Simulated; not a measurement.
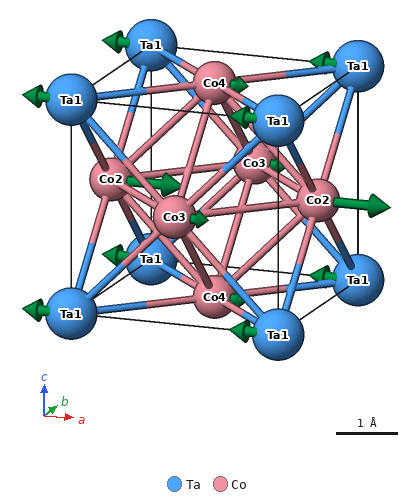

The lowest optical mode of crystalline TaCo₃, space group Pm-3m (No. 221), at the zone centre. Displacements are drawn as green arrows; their common scale and sign are arbitrary. Style: ball-and-stick. Shown: the cell of the calculation, slightly off an axis.

Level of theory: DFT PBE, scalar-relativistic, plane waves, PAW.

Input
```yaml
crystal:
  lattice:
    - [3.6393942584, 0.0, 0.0]
    - [0.0, 3.6393942584, 0.0]
    - [0.0, 0.0, 3.6393942584]
  atoms:
    - { symbol: Ta, position: [0.0, 0.0, 0.0] }
    - { symbol: Co, position: [0.0, 0.5, 0.5] }
    - { symbol: Co, position: [0.5, 0.0, 0.5] }
    - { symbol: Co, position: [0.5, 0.5, 0.0] }
basis:
  ecutwfc: 420
kpoints:
  mp_grid: { grid: [12, 12, 12] }
hamiltonian:
  xc: pbe
scf:
  occupations: { method: fermi_dirac, width: 0.15 }
output:
  eigenvalues: true
phonons:
  method: dfpt
  eigenvectors: true
  qmesh: [2, 2, 2]
  temperatures: { t_max: 1000, t_step: 100 }
  qpath:
    path:
      - [[0.0, 0.0, 0.0], [0.0, 0.5, 0.0], [0.5, 0.5, 0.0], [0.0, 0.0, 0.0], [0.5, 0.5, 0.5], [0.0, 0.5, 0.0]]
      - [[0.5, 0.5, 0.5], [0.5, 0.5, 0.0]]
    npoints: 8
```

Command:
```bash
dft run input.yaml --threads 1 --pin off --max-ram 2560MiB --backend cpu --events-out ev --progress --plain --runs-dir out
```

The frequencies depend somewhat on the k-mesh and the smearing.

**Is the structure stable against all modes at this point?**

Yes: this softest mode has a real frequency, and so have all others here. That speaks for this wave vector alone: the rest of the zone isn't judged here. This is the T₁u mode (triply degenerate; one member of the set is drawn) at 163 cm⁻¹, the lowest optical level, infrared-active by symmetry. All motion is along a; the kinetic energy is shared as Co 58 %, Ta 42 %. In this calculation the crystal has no gap, so free carriers would screen its infrared response.

The PBE phonon run behind this took 29 min on one thread of Arm Neoverse V2, with a peak memory of 1.7 GiB. The host was shared with other jobs. The program was a development build.
